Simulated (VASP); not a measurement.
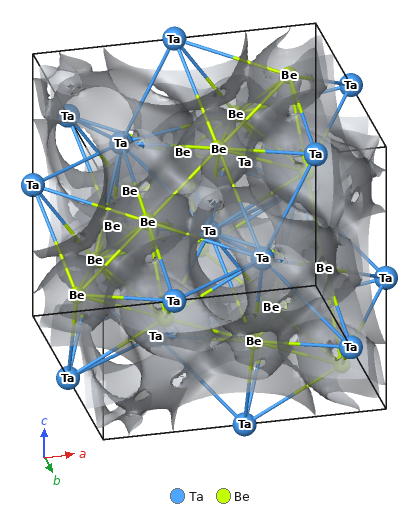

*TaBe$_{2}$. Isosurface of the electron localisation function at 0.55 (grey), seen at an oblique angle. Core shells and regions of very low density are left out. Sticks mark near contacts.*

Space group Fd-3m; a structure from a database of computed crystals, not necessarily the ambient phase.

Computed with Kohn-Sham DFT of a periodic cell, PBE, VASP PAW PBE potentials, recommended in VASP.

In a PAW calculation such maps are meaningful between the atoms, not at the nuclei.

Identify the bonds, lone pairs and shells in this picture.

The ELF exceeds this value in one network that runs through the whole crystal, counted in one cell of 24 atoms. Any copies at cell faces, edges or corners count once. Profiles from the grid: Be–Be (2.30 Å): the ELF peaks at about 0.60 between the atoms. Ta–Be (2.70 Å): the ELF is about 0.25 at the midpoint (no localised pair shows between them).

Timing: the PBE single point behind this (6 atoms in its input) took 18 s of wall time on one MPI rank of Intel Xeon 6975P-C (Granite Rapids). Launch command: `mpirun -np 1 vasp_std > vasp.out`. The host was shared, so the time is rough.
